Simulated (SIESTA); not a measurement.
## A series of single points on Pt₂W

System: Pt₂W (Immm, 3 atoms in the cell).
Method: Kohn-Sham DFT of a periodic cell, PBEsol, PseudoDojo 0.4 standard, converted to PSML, no spin polarisation (SIESTA 5.4.2).

The 7 runs differ only in the geometry, by an even scaling of the cell at fixed fractional positions. The structure derives from a Materials Project entry.

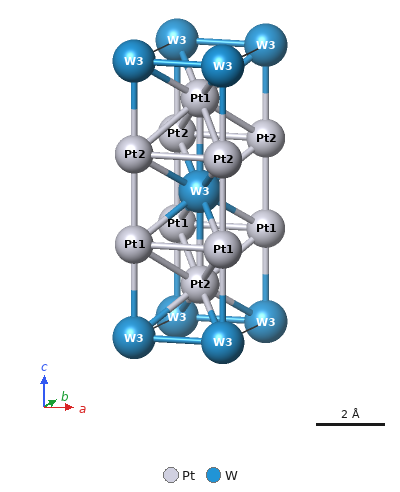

Figure 1. The structure of run 4 (ball-and-stick view of the cell 2 times as large as that of the calculation, set on its symmetry axes, seen slightly off an axis; atoms are numbered from 1 in the order of the input). An atom can appear more than once, as a periodic image.

## Input of run 4
```
SystemName                      Pt2W
SystemLabel                     Pt2W
NumberOfSpecies                 2
NumberOfAtoms                   3
%block ChemicalSpeciesLabel
  1  78 Pt
  2  74 W
%endblock ChemicalSpeciesLabel

LatticeConstant                 1.0 Ang
%block LatticeVectors
    -1.3863662500     1.9822029900     4.1532628050
     1.3863662500    -1.9822029900     4.1532628050
     1.3863662500     1.9822029900    -4.1532628050
%endblock LatticeVectors
AtomicCoordinatesFormat         Fractional
%block AtomicCoordinatesAndAtomicSpecies
     0.3367753000     0.3367753000     0.0000000000  1  Pt
     0.6632247000     0.6632247000     0.0000000000  1  Pt
     0.0000000000     0.0000000000     0.0000000000  2  W
%endblock AtomicCoordinatesAndAtomicSpecies

%block kgrid.MonkhorstPack
   12   0   0  0.0
    0  12   0  0.0
    0   0  12  0.0
%endblock kgrid.MonkhorstPack
XC.Functional                   GGA
XC.Authors                      PBEsol
PAO.BasisSize                   DZP
PAO.EnergyShift                 0.003 Ry
Mesh.Cutoff                     800 Ry
OccupationFunction              FD
ElectronicTemperature           0.05 eV
MaxSCFIterations                120
SCF.MustConverge                false
SCF.Mixer.Method                Pulay
SCF.Mixer.Weight                0.25
SCF.Mixer.History               8
SCF.DM.Tolerance                5.0e-05
SCF.H.Tolerance                 1.0e-03 eV
WriteForces                     true
Charge.Mulliken                 end
%block PAO.Basis
  Pt 5
  n=5 0 2
    2.732 0.000
  n=6 0 2
    7.268 0.000
  n=5 1 2
    3.260 0.000
  n=6 1 1
    7.268
  n=5 2 2
    5.669 0.000
  W 5
  n=5 0 2
    3.045 0.000
  n=6 0 2
    7.595 0.000
  n=5 1 2
    3.655 0.000
  n=6 1 1
    7.595
  n=5 2 2
    6.615 0.000
%endblock PAO.Basis
```

Command:
```bash
siesta < Pt2W.fdf > Pt2W.out 2>&1
```

Run 6 differs from it as follows:
```diff
-    -1.3863662500     1.9822029900     4.1532628050
-     1.3863662500    -1.9822029900     4.1532628050
-     1.3863662500     1.9822029900    -4.1532628050
+    -1.4046100033     2.0082875996     4.2079172674
+     1.4046100033    -2.0082875996     4.2079172674
+     1.4046100033     2.0082875996    -4.2079172674
```

## Results, with one run withheld

| run | volume per atom (Å³) | free energy per atom, from the lowest run given (meV) | pressure (GPa) |
| --- | --- | --- | --- |
| 1 | 14.305 | 55.40 | 22.26 |
| 2 | 14.609 | 21.63 | 13.47 |
| 3 | 14.914 | 3.72 | 5.56 |
| 4 | 15.218 | 0.00 | −1.46 |
| 5 | 15.522 | 8.76 | −7.56 |
| 6 | 15.827 | ? | ? |
| 7 | 16.131 | 58.27 | −18.11 |

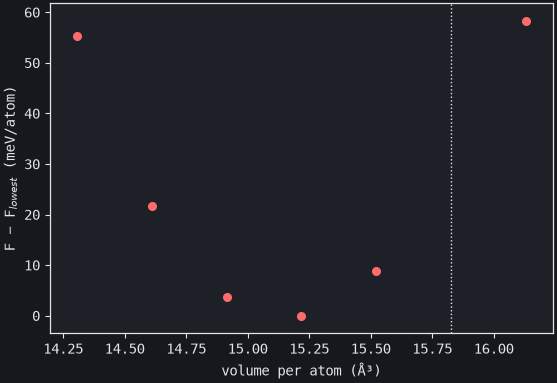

Figure 2. Free energy per atom of the runs given; the dotted line marks run 6.

Fit the runs given and predict run 6.

A cubic polynomial in V^(−2/3) (the Birch–Murnaghan form), fitted to the 6 runs given, misses them by at most 0.01 meV per atom. With x = V^(−2/3) − 0.16371 Å⁻², it reads F = −0.095647 + 1055.8 x + 1.3461e+06 x² + 4.2976e+06 x³ (meV per atom). At run 6 it gives 28.65 meV per atom, and the run itself gives 28.48. The slope of the fit gives a pressure −dF/dV of −13.14 GPa there, and the run prints −13.11 GPa. The fit has its minimum at 15.151 Å³ per atom, where V d²F/dV² gives 336 GPa. Cell shape and fractional positions are held, so this is the stiffness under even scaling; the relaxed bulk modulus wasn't computed.

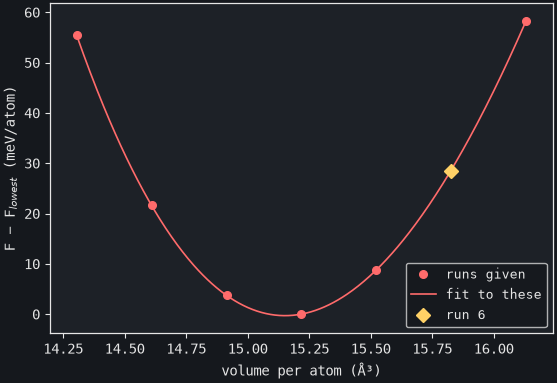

Figure 3. The fit and the withheld run.

## Some lines of the output (run 6)
```
[...]
outcell: Cell volume (Ang**3)        :     47.4798
stepf: Fermi-Dirac step function
siesta: Etot    =     -9160.474882
siesta: FreeEng =     -9160.488401
        iscf     Eharris(eV)        E_KS(eV)     FreeEng(eV)     dDmax    Ef(eV) dHmax(eV)
siesta: E_KS(eV) =            -9168.4581
siesta: E_KS - E_eggbox =     -9168.4581
siesta: Etot    =     -9168.458080
siesta: FreeEng =     -9168.471564
siesta:         Fermi =      -3.440838
siesta: Cell volume =         47.479796 Ang**3
    Orbital volume contribution        =           2.976786 eV
```

Notes: Points of doubt noted for this run: mulliken charges of long orbitals. Spin–orbit coupling is left out, which matters for Pt and W. With a small basis of atomic orbitals these values can differ much from converged plane-wave results.

Time and hardware: 7 timed runs behind this (PBEsol single point; inputs of 3 atoms) needed 2.8 to 3.2 min of wall time each (median 3 min), on one thread of Arm Neoverse V2. Launch command of the longest: `siesta Pt2W.fdf > Pt2W.out 2>&1`. The hosts were shared, so the times are rough.
